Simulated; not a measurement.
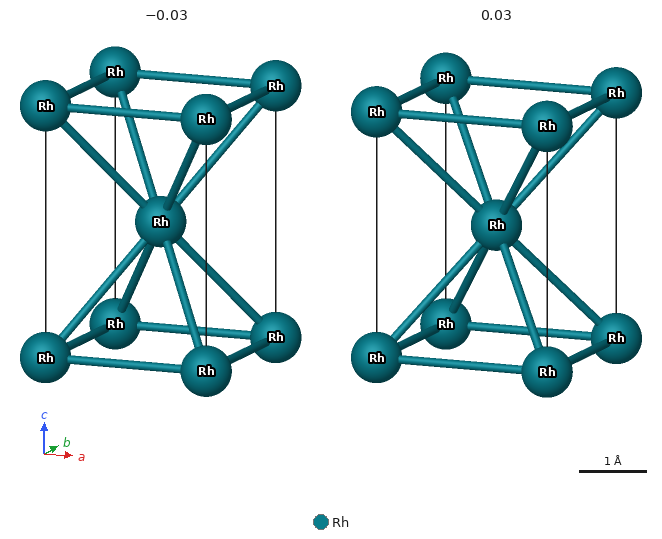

Crystalline Rh (set up in Fm-3m), under uniaxial strain along a (b, c relaxed, atoms fixed by symmetry), with energies (extrapolated to zero smearing) counted from the relaxed crystal, which is the row at zero; the cubic crystal is set up in a tetragonal cell with a = a(cubic)/√2 and c = a(cubic). The picture shows the first and the last member. The picture is a ball-and-stick view of the cell of the calculation, seen slightly off an axis.

Computed with an electronic-structure code: DFT PBE, scalar-relativistic, plane waves, PAW. Settings: plane-wave cutoff 420 eV; k-point mesh 20 × 20 × 14; occupations gaussian; smearing width 0.1 eV; no spin polarisation; force threshold 0.008 eV/Å.

| strain | energy (meV/atom) | a (Å) | b (Å) | c (Å) |
| --- | --- | --- | --- | --- |
| −0.03 | 17.25 | 2.627 | 2.714 | 3.879 |
| −0.02 | 7.25 | 2.654 | 2.712 | 3.863 |
| −0.01 | 1.65 | 2.681 | 2.710 | 3.847 |
| 0.0 | 0.00 | 2.708 | 2.708 | 3.830 |
| 0.01 | ? | ? | ? | ? |
| 0.02 | 6.74 | 2.762 | 2.703 | 3.801 |
| 0.03 | 14.32 | 2.789 | 2.701 | 3.785 |

Question: One row is withheld. What does the calculation give there?

Answer: A parabola through three neighbouring rows (0.0, 0.02, 0.03) gives, with Lagrange weights, (0.3333)(0.00) + (1.0000)(6.74) + (−0.3333)(14.32) = 1.97 meV/atom. The calculation gives 1.83 meV/atom (a = 2.735 Å, b = 2.705 Å, c = 3.816 Å). The estimate is 0.14 meV/atom too high. From the first member to the last: Rh–Rh 2.627 → 2.789 Å, Rh–Rh 2.714 → 2.701 Å.

The whole series:

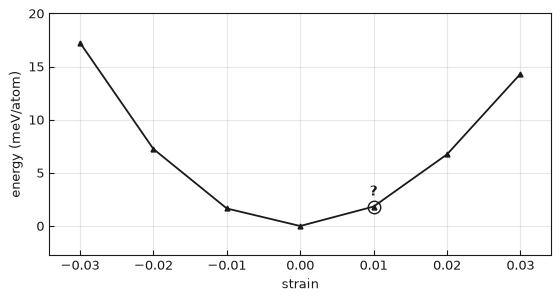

Whether another phase lies lower wasn't checked.

Wall-clock times with 2 atoms in the input, where recorded: PBE single point, 14 s on one thread of Arm Neoverse V1; PBE cell relaxation (6 runs), 3.8 to 4.7 min each on one thread of AMD EPYC (Zen 3). Launch command: `dft run input.yaml --threads 1 --pin off --max-ram 2560MiB --backend cpu --events-out ev --progress --plain --runs-dir out`. Each time covers all that its run computed. The hosts were shared, so the times are rough. The program was a development build.
